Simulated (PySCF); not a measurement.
# acetone (C₃H₆O): electronic excitations at several levels of theory

Aim: compute the electronic excitations of acetone (C₃H₆O) (`CC(C)=O`) at several levels, and see how far they spread and what each costs.

Computed with PySCF 2.14.0, with density-fitted response routines of our own, on a single molecule in the gas phase. Atoms are numbered from 0 throughout.

**Measured values to compare with.**

From NIST CCCBDB Release 22 (SRD 101), experimental dipoles, for the gas: dipole moment 2.88 D.

From NIST CCCBDB Release 22 (SRD 101), experimental polarizabilities, for the gas: polarisability 6.27 Å³.

Loos, Lipparini, Boggio-Pasqua, Scemama, Jacquemin (2019), arXiv:1912.04173, literature columns reports, for the gas: excitation to 3A 2(n->pi*) 4.15 eV; excitation to 1A 2(n->pi*) 4.48 eV; excitation to 1B 2(n->3s) 6.36 eV; excitation to 1A 2(n->3p) 7.36 eV; excitation to 1A 1(n->3p) 7.41 eV; excitation to 1B 2(n->3p) 7.45 eV.

The runs below are set against these values where they give the same quantity.

### Step 1. Starting geometry

10 atoms, charge 0, multiplicity 1; geometry from: MMFF94s.

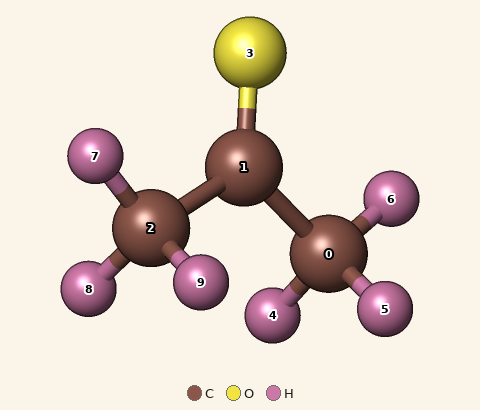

The starting geometry (carbon brown, oxygen yellow, hydrogen pink), atoms numbered.

### Step 2. Geometry optimisation at PBE0-D3(BJ)/def2-SVP

What the job is given:

```
{"job": {"xc": "PBE0", "basis": "def2-SVP", "d3": "d3bj", "grid": 1, "kind": "geom"}, "charge": 0, "multiplicity": 1}
C     -1.262857    -0.110253    -0.250262
C     -0.040225     0.000708     0.619900
C      1.284625     0.109870    -0.085207
O     -0.119876     0.002108     1.847380
H     -1.191543    -1.007881    -0.869371
H     -1.345098     0.778045    -0.881358
H     -2.156139    -0.182852     0.376291
H      2.089454     0.184021     0.651368
H      1.447603    -0.779846    -0.698364
H      1.294056     1.006081    -0.710377
```

The log of the run:

```text
step   0  E = -192.78955740  max force = 0.038509
step   1  E = -192.79044285  max force = 0.012260
step   2  E = -192.79078038  max force = 0.004535
step   3  E = -192.79091046  max force = 0.003952
step   4  E = -192.79099378  max force = 0.001737
step   5  E = -192.79101403  max force = 0.000472
step   6  E = -192.79105380  max force = 0.001313
step   7  E = -192.79111360  max force = 0.002424
step   8  E = -192.79114438  max force = 0.001576
step   9  E = -192.79115197  max force = 0.000367
optimisation converged
```

Run time: 16 s. Hardware: 1 thread, shared host.

Relaxation path:

| step | energy from step 0 (eV) | largest force component (eV/Å) |
| --- | --- | --- |
| 0 | 0.0000 | 1.9802 |
| 1 | -0.0241 | 0.6304 |
| 2 | -0.0333 | 0.2332 |
| 3 | -0.0368 | 0.2032 |
| 4 | -0.0391 | 0.0893 |
| 5 | -0.0396 | 0.0243 |
| 6 | -0.0407 | 0.0675 |
| 7 | -0.0423 | 0.1246 |
| 8 | -0.0432 | 0.0810 |
| 9 | -0.0434 | 0.0189 |

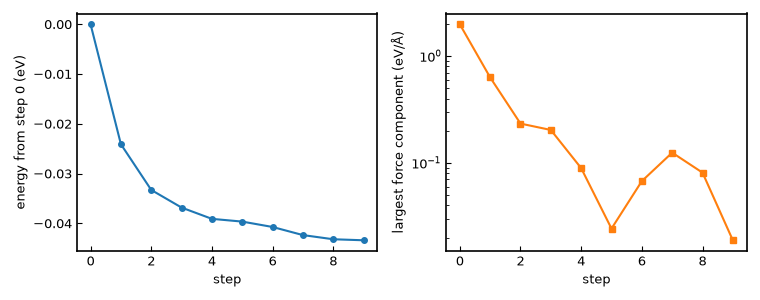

Energy and force, step by step.

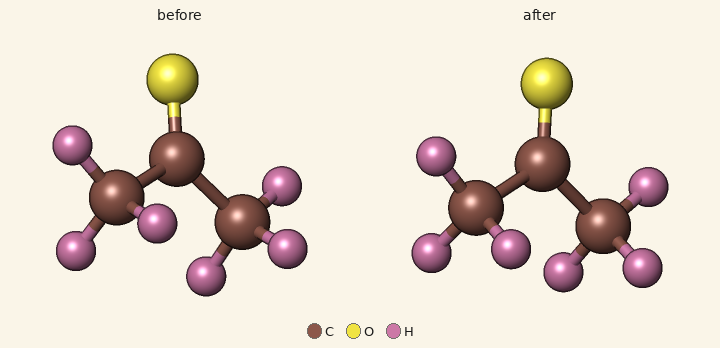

Before and after, at one scale.

Distances of close pairs at the start and the end, largest changes first:

| bond | before (Å) | after (Å) | change (Å) |
| --- | --- | --- | --- |
| C1–O3 | 1.230 | 1.207 | -0.023 |
| C0–H4 | 1.093 | 1.102 | +0.009 |
| C2–H8 | 1.093 | 1.102 | +0.009 |
| C0–H5 | 1.093 | 1.102 | +0.009 |
| C2–H9 | 1.093 | 1.102 | +0.009 |
| C1–C2 | 1.505 | 1.510 | +0.006 |
| C0–C1 | 1.505 | 1.510 | +0.006 |
| C0–H6 | 1.094 | 1.097 | +0.003 |

The final coordinates are the input of the step that follows.

| at the end point | value |
| --- | --- |
| point group (found at 0.08 Å tolerance) | C2v |
| rotational constants (GHz, main isotopes) | 10.188, 8.558, 4.938 |
| dipole moment (D) | 2.86 |

### Step 3. TDDFT and polarisability: BHandHLYP/def2-SVPD

What the job is given:

```
{"job": {"kind": "uv", "xc": "BHandHLYP", "basis": "def2-SVPD", "ip": true}, "charge": 0, "multiplicity": 1}
C     -1.272676    -0.122551    -0.189876
C     -0.028384     0.127329     0.629032
C      1.286361     0.062041    -0.111772
O     -0.081393     0.363523     1.811464
H     -1.233234    -1.121296    -0.653508
H     -1.343594     0.606818    -1.012592
H     -2.160114    -0.045889     0.450401
H      2.112712     0.264654     0.580608
H      1.419699    -0.930772    -0.570552
H      1.300624     0.796145    -0.933206
```

Level: TDDFT BHandHLYP/def2-SVPD, vertical, gas phase, core orbitals frozen in the response.

The log of the run:

```text
coarse grid: 8064 points
cycle   1  E = -192.7614753404  dE =  4.233e-01  |g| = 7.331e-01  |ddm| = 3.688e+00
cycle   2  E = -192.6201804510  dE =  1.413e-01  |g| = 1.167e+00  |ddm| = 1.605e+00
cycle   3  E = -192.8783394721  dE = -2.582e-01  |g| = 6.328e-02  |ddm| = 1.021e+00
cycle   4  E = -192.8792346711  dE = -8.952e-04  |g| = 3.242e-02  |ddm| = 1.235e-01
cycle   5  E = -192.8795116690  dE = -2.770e-04  |g| = 4.459e-03  |ddm| = 4.999e-02
cycle   6  E = -192.8795186288  dE = -6.960e-06  |g| = 1.510e-03  |ddm| = 9.601e-03
final grid: 77064 points
cycle   7  E = -192.9070214776  dE = -1.127e-05  |g| = 2.817e-03  |ddm| = 3.985e-02
cycle   8  E = -192.9070204647  dE =  1.013e-06  |g| = 3.822e-03  |ddm| = 7.343e-03
cycle   9  E = -192.9070233205  dE = -2.856e-06  |g| = 3.795e-04  |ddm| = 3.269e-03
cycle  10  E = -192.9070233542  dE = -3.373e-08  |g| = 1.240e-04  |ddm| = 5.322e-04
cycle  11  E = -192.9070233583  dE = -4.103e-09  |g| = 2.069e-05  |ddm| = 2.086e-04
cycle  12  E = -192.9070233585  dE = -1.577e-10  |g| = 4.824e-06  |ddm| = 4.832e-05
converged SCF energy = -192.9070233585

Static polarisability (au): isotropic 40.307, principal 33.129 43.006 44.787

Singlet excitations
state   eV       nm        f      main configurations
  1   4.6861    264.6   0.00000   H->L 0.94
  2   7.4963    165.4   0.03312   H->L+1 0.94
  3   8.7486    141.7   0.03103   H->L+2 0.76, H-1->L 0.20
  4   9.0089    137.6   0.00398   H->L+3 0.91
  5   9.2296    134.3   0.00000   H-2->L 0.69, H->L+4 0.16
  6   9.2995    133.3   0.00083   H-4->L 0.77, H-5->L 0.18
  7   9.4226    131.6   0.29838   H-1->L 0.73, H->L+2 0.21
  8   9.4474    131.2   0.00002   H->L+4 0.73, H-2->L 0.19
  9   9.4836    130.7   0.05445   H->L+5 0.90
 10   9.9476    124.6   0.02038   H-1->L+1 0.94

Triplet excitations (Tamm-Dancoff, eV): 4.1007 5.8998 7.3769 8.4220
Vertical ionisation energy (delta-SCF) = 9.6092 eV
```

It took 14 s on 1 thread, shared host.

The orbitals next to the gap, with their largest atomic shares:

| orbital | eV | atoms |
| --- | --- | --- |
| HOMO−3 | -12.87 | C0 25 %, C2 25 %, H4 10 % |
| HOMO−2 | -12.25 | C0 25 %, C2 25 %, H6 15 % |
| HOMO−1 | -11.40 | O3 52 %, C1 20 %, C0 8 % |
| HOMO | -8.91 | O3 61 %, C1 12 %, C2 11 % |
| LUMO | 0.76 | C1 36 %, O3 32 %, C0 8 % |
| LUMO+1 | 0.96 | C0 21 %, C2 21 %, C1 12 % |
| LUMO+2 | 2.04 | C2 18 %, C0 18 %, H6 10 % |

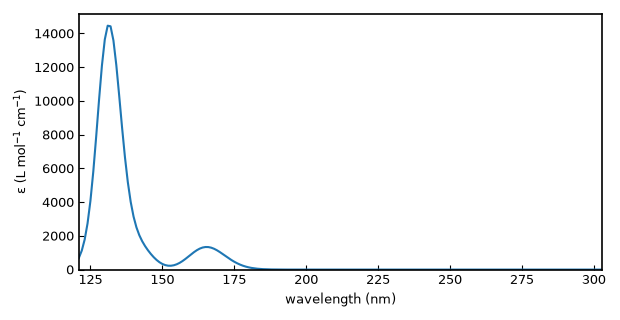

Absorption spectrum: each of the 10 states is a Gaussian band of 0.4 eV half-width at 1/e. Beyond the last state computed it falls off for lack of states.

Further results of this job:

| property | computed | measured |
| --- | --- | --- |
| dipole moment (D) | 3.25 | 2.88 |
| polarisability (Å³) | 5.97 | 6.27 |
| HOMO–LUMO gap (eV) | 9.68 | – |
| −ε(HOMO) (eV) | 8.91 | – |

Measured: gas; NIST CCCBDB Release 22 (SRD 101), experimental dipoles; gas; NIST CCCBDB Release 22 (SRD 101), experimental polarizabilities.

Measured excitation energies, for comparison:

| state | eV | kind |
| --- | --- | --- |
| 3A_2(n->pi*) | 4.15 | band maximum or as reported |
| 1A_2(n->pi*) | 4.48 | band maximum or as reported |
| 1B_2(n->3s) | 6.36 | band maximum or as reported |
| 1A_2(n->3p) | 7.36 | band maximum or as reported |
| 1A_1(n->3p) | 7.41 | band maximum or as reported |
| 1B_2(n->3p) | 7.45 | band maximum or as reported |

Sources: gas; Loos, Lipparini, Boggio-Pasqua, Scemama, Jacquemin (2019), arXiv:1912.04173, literature columns.

### Step 4. Excited states and response: CAM-B3LYP/def2-SVPD

Same as in step 3 but for these lines:

```diff
@@ -1,2 +1,2 @@
-{"job": {"kind": "uv", "xc": "BHandHLYP", "basis": "def2-SVPD", "ip": true}, "charge": 0, "multiplicity": 1}
+{"job": {"kind": "uv", "xc": "CAM-B3LYP", "basis": "def2-SVPD", "ip": true}, "charge": 0, "multiplicity": 1}
 C     -1.272676    -0.122551    -0.189876
```

Method: TDDFT CAM-B3LYP/def2-SVPD, vertical, gas phase, core orbitals frozen in the response.

The log of the run:

```text
coarse grid: 8064 points
cycle   1  E = -192.7541752222  dE =  4.254e-01  |g| = 7.868e-01  |ddm| = 3.870e+00
cycle   2  E = -192.5268708349  dE =  2.273e-01  |g| = 1.384e+00  |ddm| = 1.738e+00
cycle   3  E = -192.8848530034  dE = -3.580e-01  |g| = 7.395e-02  |ddm| = 1.136e+00
cycle   4  E = -192.8859924118  dE = -1.139e-03  |g| = 3.634e-02  |ddm| = 1.462e-01
cycle   5  E = -192.8863144706  dE = -3.221e-04  |g| = 5.409e-03  |ddm| = 5.211e-02
cycle   6  E = -192.8863228044  dE = -8.334e-06  |g| = 1.565e-03  |ddm| = 1.205e-02
final grid: 77064 points
cycle   7  E = -192.9290416819  dE = -1.844e-05  |g| = 3.631e-03  |ddm| = 4.182e-02
cycle   8  E = -192.9290391609  dE =  2.521e-06  |g| = 5.297e-03  |ddm| = 9.147e-03
cycle   9  E = -192.9290444866  dE = -5.326e-06  |g| = 5.773e-04  |ddm| = 4.332e-03
cycle  10  E = -192.9290445556  dE = -6.905e-08  |g| = 1.120e-04  |ddm| = 7.463e-04
cycle  11  E = -192.9290445589  dE = -3.279e-09  |g| = 1.651e-05  |ddm| = 2.277e-04
cycle  12  E = -192.9290445590  dE = -8.902e-11  |g| = 6.208e-06  |ddm| = 3.782e-05
converged SCF energy = -192.9290445590

Static polarisability (au): isotropic 41.386, principal 33.872 44.376 45.911

Singlet excitations
state   eV       nm        f      main configurations
  1   4.5013    275.4   0.00000   H->L 0.97
  2   6.9730    177.8   0.03013   H->L+1 0.92
  3   8.3199    149.0   0.01020   H->L+2 0.85, H-1->L 0.09
  4   8.5045    145.8   0.00284   H->L+3 0.89
  5   8.7316    142.0   0.00000   H-2->L 0.92
  6   8.8726    139.7   0.00001   H->L+4 0.83, H->L+7 0.11
  7   8.9373    138.7   0.04829   H->L+5 0.90
  8   9.0246    137.4   0.00092   H-3->L 0.90
  9   9.2048    134.7   0.26860   H-1->L 0.83, H->L+2 0.08
 10   9.4329    131.4   0.02753   H->L+7 0.71, H->L+6 0.17, H->L+4 0.09

Triplet excitations (Tamm-Dancoff, eV): 3.9216 6.0534 6.8604 8.1897
Vertical ionisation energy (delta-SCF) = 9.8061 eV
```

It took 17 s on 1 thread, shared host.

In short: HOMO -8.81 eV, LUMO 0.71 eV; lowest singlet 4.50 eV.

### Step 5. TDDFT and polarisability: wB97X-D/def2-SVPD

Same as in step 4 but for these lines:

```diff
@@ -1,2 +1,2 @@
-{"job": {"kind": "uv", "xc": "CAM-B3LYP", "basis": "def2-SVPD", "ip": true}, "charge": 0, "multiplicity": 1}
+{"job": {"kind": "uv", "xc": "wB97X-D", "basis": "def2-SVPD", "ip": true}, "charge": 0, "multiplicity": 1}
 C     -1.272676    -0.122551    -0.189876
```

Method: TDDFT wB97X-D/def2-SVPD, vertical, gas phase, core orbitals frozen in the response.

The log of the run:

```text
coarse grid: 8064 points
cycle   1  E = -192.7922234950  dE =  4.423e-01  |g| = 7.928e-01  |ddm| = 3.661e+00
cycle   2  E = -192.6259206498  dE =  1.663e-01  |g| = 1.276e+00  |ddm| = 1.698e+00
cycle   3  E = -192.9260363708  dE = -3.001e-01  |g| = 5.561e-02  |ddm| = 1.046e+00
cycle   4  E = -192.9267419439  dE = -7.056e-04  |g| = 2.859e-02  |ddm| = 1.197e-01
cycle   5  E = -192.9269466948  dE = -2.048e-04  |g| = 5.736e-03  |ddm| = 5.075e-02
cycle   6  E = -192.9269578904  dE = -1.120e-05  |g| = 1.454e-03  |ddm| = 1.529e-02
cycle   7  E = -192.9269587584  dE = -8.679e-07  |g| = 4.487e-04  |ddm| = 4.610e-03
final grid: 77064 points
cycle   8  E = -192.9616191757  dE = -5.458e-05  |g| = 3.100e-03  |ddm| = 8.378e-02
cycle   9  E = -192.9616203071  dE = -1.131e-06  |g| = 2.915e-03  |ddm| = 1.241e-02
cycle  10  E = -192.9616218001  dE = -1.493e-06  |g| = 8.138e-04  |ddm| = 2.964e-03
cycle  11  E = -192.9616219298  dE = -1.296e-07  |g| = 2.890e-04  |ddm| = 1.396e-03
cycle  12  E = -192.9616219533  dE = -2.354e-08  |g| = 3.388e-05  |ddm| = 4.791e-04
cycle  13  E = -192.9616219541  dE = -7.660e-10  |g| = 1.073e-05  |ddm| = 1.214e-04
converged SCF energy = -192.9616219541

Static polarisability (au): isotropic 41.318, principal 33.836 44.294 45.823

Singlet excitations
state   eV       nm        f      main configurations
  1   4.5105    274.9   0.00000   H->L 0.98
  2   7.2588    170.8   0.03145   H->L+1 0.91
  3   8.5977    144.2   0.03215   H->L+2 0.77, H-1->L 0.17
  4   8.6904    142.7   0.00000   H-2->L 0.96
  5   8.7716    141.3   0.00344   H->L+3 0.88
  6   9.0036    137.7   0.00109   H-3->L 0.92
  7   9.1605    135.3   0.03386   H->L+5 0.73, H->L+4 0.17
  8   9.1637    135.3   0.00904   H->L+4 0.68, H->L+5 0.18, H->L+7 0.11
  9   9.2549    134.0   0.23971   H-1->L 0.76, H->L+2 0.15
 10   9.6997    127.8   0.17024   H->L+6 0.89

Triplet excitations (Tamm-Dancoff, eV): 3.9646 6.1451 7.1724 8.2416
Vertical ionisation energy (delta-SCF) = 9.7308 eV
```

Run time: 16 s. Hardware: 1 thread, shared host.

Key values: HOMO -9.25 eV, LUMO 1.39 eV; lowest singlet 4.51 eV.

### Step 6. Ultraviolet spectrum: LC-wPBE/def2-SVPD

Same as in step 5 but for these lines:

```diff
@@ -1,2 +1,2 @@
-{"job": {"kind": "uv", "xc": "wB97X-D", "basis": "def2-SVPD", "ip": true}, "charge": 0, "multiplicity": 1}
+{"job": {"kind": "uv", "xc": "LC-wPBE", "basis": "def2-SVPD", "ip": true}, "charge": 0, "multiplicity": 1}
 C     -1.272676    -0.122551    -0.189876
```

Method: TDDFT LC-wPBE/def2-SVPD, vertical, gas phase, core orbitals frozen in the response.

The log of the run:

```text
coarse grid: 8064 points
cycle   1  E = -192.7267056025  dE =  5.004e-01  |g| = 8.097e-01  |ddm| = 3.586e+00
cycle   2  E = -192.6131317643  dE =  1.136e-01  |g| = 1.194e+00  |ddm| = 1.567e+00
cycle   3  E = -192.8678680150  dE = -2.547e-01  |g| = 4.481e-02  |ddm| = 9.745e-01
cycle   4  E = -192.8685114642  dE = -6.434e-04  |g| = 2.206e-02  |ddm| = 1.139e-01
cycle   5  E = -192.8686609417  dE = -1.495e-04  |g| = 6.460e-03  |ddm| = 4.762e-02
cycle   6  E = -192.8686780171  dE = -1.708e-05  |g| = 1.683e-03  |ddm| = 1.828e-02
cycle   7  E = -192.8686796373  dE = -1.620e-06  |g| = 4.351e-04  |ddm| = 5.792e-03
final grid: 77064 points
cycle   8  E = -192.9088312847  dE = -1.563e-05  |g| = 3.352e-03  |ddm| = 4.112e-02
cycle   9  E = -192.9088314819  dE = -1.972e-07  |g| = 3.592e-03  |ddm| = 7.762e-03
cycle  10  E = -192.9088339434  dE = -2.461e-06  |g| = 5.802e-04  |ddm| = 3.236e-03
cycle  11  E = -192.9088340076  dE = -6.421e-08  |g| = 1.153e-04  |ddm| = 7.886e-04
cycle  12  E = -192.9088340122  dE = -4.586e-09  |g| = 1.638e-05  |ddm| = 2.938e-04
cycle  13  E = -192.9088340124  dE = -1.792e-10  |g| = 7.869e-06  |ddm| = 5.852e-05
converged SCF energy = -192.9088340124

Static polarisability (au): isotropic 40.292, principal 33.123 42.936 44.818

Singlet excitations
state   eV       nm        f      main configurations
  1   4.4896    276.2   0.00000   H->L 0.95
  2   7.6725    161.6   0.03130   H->L+1 0.80, H->L+3 0.16
  3   9.0179    137.5   0.10800   H->L+2 0.53, H-1->L 0.35
  4   9.0485    137.0   0.00001   H-2->L 0.92
  5   9.1607    135.3   0.00124   H->L+3 0.74, H->L+1 0.14
  6   9.2093    134.6   0.00058   H-3->L 0.86, H-5->L 0.09
  7   9.4240    131.6   0.00000   H->L+4 0.78, H->L+7 0.18
  8   9.5346    130.0   0.18010   H-1->L 0.58, H->L+2 0.29
  9   9.5865    129.3   0.04651   H->L+5 0.82
 10  10.1307    122.4   0.17022   H->L+6 0.79, H->L+2 0.15

Triplet excitations (Tamm-Dancoff, eV): 3.8670 6.0535 7.5156 8.2822
Vertical ionisation energy (delta-SCF) = 9.8698 eV
```

Run time: 20 s. Hardware: 1 thread, shared host.

This run: HOMO -10.09 eV, LUMO 1.97 eV; lowest singlet 4.49 eV.

### Step 7. Excited states and response: PBE0/6-31G*

Same as in step 6 but for these lines:

```diff
@@ -1,2 +1,2 @@
-{"job": {"kind": "uv", "xc": "LC-wPBE", "basis": "def2-SVPD", "ip": true}, "charge": 0, "multiplicity": 1}
+{"job": {"kind": "uv", "xc": "PBE0", "basis": "6-31G*"}, "charge": 0, "multiplicity": 1}
 C     -1.272676    -0.122551    -0.189876
```

Level: TDDFT PBE0/6-31G*, vertical, gas phase, core orbitals frozen in the response.

The log of the run:

```text
coarse grid: 8064 points
cycle   1  E = -192.8288058489  dE =  3.810e-01  |g| = 7.806e-01  |ddm| = 2.773e+00
cycle   2  E = -192.4748392541  dE =  3.540e-01  |g| = 1.544e+00  |ddm| = 2.519e+00
cycle   3  E = -192.9532423026  dE = -4.784e-01  |g| = 1.549e-01  |ddm| = 1.910e+00
cycle   4  E = -192.9589160902  dE = -5.674e-03  |g| = 4.404e-02  |ddm| = 1.634e-01
cycle   5  E = -192.9593726864  dE = -4.566e-04  |g| = 6.058e-03  |ddm| = 3.771e-02
cycle   6  E = -192.9593793287  dE = -6.642e-06  |g| = 2.390e-03  |ddm| = 5.165e-03
final grid: 77064 points
cycle   7  E = -192.9233563037  dE =  3.589e-06  |g| = 1.194e-02  |ddm| = 1.668e-02
cycle   8  E = -192.9232790655  dE =  7.724e-05  |g| = 2.313e-02  |ddm| = 2.726e-02
cycle   9  E = -192.9233854378  dE = -1.064e-04  |g| = 1.706e-03  |ddm| = 1.873e-02
cycle  10  E = -192.9233860934  dE = -6.556e-07  |g| = 6.056e-05  |ddm| = 1.263e-03
cycle  11  E = -192.9233860943  dE = -8.523e-10  |g| = 2.500e-05  |ddm| = 1.185e-04
converged SCF energy = -192.9233860943

Static polarisability (au): isotropic 33.824, principal 26.993 35.889 38.590

Singlet excitations
state   eV       nm        f      main configurations
  1   4.4812    276.7   0.00000   H->L 0.99
  2   8.3617    148.3   0.01586   H->L+1 1.00
  3   8.7070    142.4   0.00000   H-2->L 0.98
  4   8.9551    138.5   0.00182   H-3->L 0.95
  5   9.2318    134.3   0.15566   H-1->L 0.82, H->L+3 0.12
  6   9.4662    131.0   0.02192   H->L+2 0.98
  7   9.8558    125.8   0.05612   H-4->L 0.97
  8  10.2354    121.1   0.00001   H->L+4 0.99
  9  10.2875    120.5   0.06552   H->L+3 0.83
 10  10.5505    117.5   0.01241   H->L+5 0.98

Triplet excitations (Tamm-Dancoff, eV): 3.8208 5.9441 8.0411 8.1901
```

Wall time 3.2 s (1 thread, shared host).

This run: HOMO -6.94 eV, LUMO -0.02 eV; lowest singlet 4.48 eV.

### Step 8. Ultraviolet spectrum: PBE0/def2-SVP

Same as in step 7 but for these lines:

```diff
@@ -1,2 +1,2 @@
-{"job": {"kind": "uv", "xc": "PBE0", "basis": "6-31G*"}, "charge": 0, "multiplicity": 1}
+{"job": {"kind": "uv", "xc": "PBE0", "basis": "def2-SVP"}, "charge": 0, "multiplicity": 1}
 C     -1.272676    -0.122551    -0.189876
```

Level: TDDFT PBE0/def2-SVP, vertical, gas phase, core orbitals frozen in the response.

The log of the run:

```text
coarse grid: 8064 points
cycle   1  E = -192.6245474871  dE =  3.562e-01  |g| = 7.738e-01  |ddm| = 3.075e+00
cycle   2  E = -192.2504417492  dE =  3.741e-01  |g| = 1.571e+00  |ddm| = 3.770e+00
cycle   3  E = -192.7472503256  dE = -4.968e-01  |g| = 1.412e-01  |ddm| = 2.985e+00
cycle   4  E = -192.7518924631  dE = -4.642e-03  |g| = 4.715e-02  |ddm| = 1.694e-01
cycle   5  E = -192.7524243537  dE = -5.319e-04  |g| = 5.795e-03  |ddm| = 4.412e-02
cycle   6  E = -192.7524303581  dE = -6.004e-06  |g| = 2.168e-03  |ddm| = 5.947e-03
final grid: 77064 points
cycle   7  E = -192.7861694094  dE =  1.321e-06  |g| = 1.192e-02  |ddm| = 2.048e-02
cycle   8  E = -192.7860903992  dE =  7.901e-05  |g| = 2.328e-02  |ddm| = 3.283e-02
cycle   9  E = -192.7861979058  dE = -1.075e-04  |g| = 1.594e-03  |ddm| = 2.348e-02
cycle  10  E = -192.7861984776  dE = -5.718e-07  |g| = 8.065e-05  |ddm| = 1.445e-03
cycle  11  E = -192.7861984793  dE = -1.644e-09  |g| = 2.190e-05  |ddm| = 1.788e-04
cycle  12  E = -192.7861984794  dE = -1.298e-10  |g| = 5.716e-06  |ddm| = 4.704e-05
converged SCF energy = -192.7861984794

Static polarisability (au): isotropic 34.935, principal 27.906 37.732 39.167

Singlet excitations
state   eV       nm        f      main configurations
  1   4.4760    277.0   0.00000   H->L 0.99
  2   7.5169    164.9   0.02530   H->L+1 1.00
  3   8.6419    143.5   0.00000   H-2->L 0.98
  4   8.9241    138.9   0.03365   H->L+2 0.45, H-1->L 0.32, H-3->L 0.21
  5   8.9267    138.9   0.01058   H-3->L 0.74, H->L+2 0.13, H-1->L 0.09
  6   9.0724    136.7   0.03668   H->L+3 0.99
  7   9.3088    133.2   0.00001   H->L+4 0.99
  8   9.5713    129.5   0.13914   H-1->L 0.44, H->L+2 0.37, H->L+5 0.12
  9   9.7287    127.4   0.06424   H-4->L 0.98
 10  10.1349    122.3   0.13503   H->L+5 0.83

Triplet excitations (Tamm-Dancoff, eV): 3.8100 5.9401 7.3899 8.0067
```

Run time: 4.3 s. Hardware: 1 thread, shared host.

This run: HOMO -7.09 eV, LUMO -0.18 eV; lowest singlet 4.48 eV.

[end of part 1 of 2]
